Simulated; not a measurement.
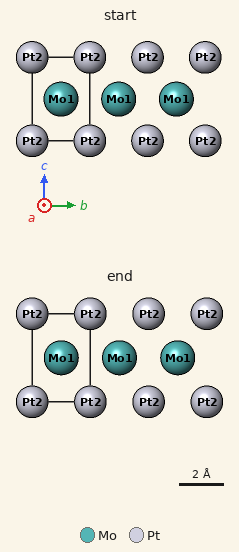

The structure of a crystal of MoPt (a generated structure, set up in P4/mmm) (coarse preliminary run) before (top) and after (bottom) a relaxation, at one scale.

Style: spheres-only. Shown: the cell of the calculation, repeated 1 × 3 × 1 with one cell outlined, along the a axis.

Case: V → Mo on all its sites, cell and atoms relaxed.

Level of theory: DFT PBEsol, scalar-relativistic, plane waves, PAW. Settings: plane-wave cutoff 420 eV; k-point mesh 8 × 8 × 6; occupations gaussian; smearing width 0.1 eV; no spin polarisation; cell and atoms relaxed; force threshold 0.05 eV/Å; at most 60 steps.

What changed between the two?

Answer. The energy falls by 99.1 meV per atom in 3 accepted moves (4 points after the start). All forces vanish by symmetry, so only the cell relaxes. The pressure goes from 26.46 to −0.01 GPa. The SCF was repeated once at an unchanged geometry on a basis and grid sized afresh for the cell, which shifted the energy by 0.4 meV per atom at most. No atom moves by more than 0.005 Å relative to the cell. Cell: a = b 2.677 → 2.702 Å (+0.9 %), c 3.871 → 4.086 Å (+5.6 %). Volume +7.5 %. Among the contacts that change: Mo1–Pt2 2.707 → 2.797 Å, Pt2–Pt2 2.677 → 2.702 Å, Mo1–Mo1 2.677 → 2.702 Å. The space group stays P4/mmm (No. 123). The run took roughly 12 core-seconds on a shared host.
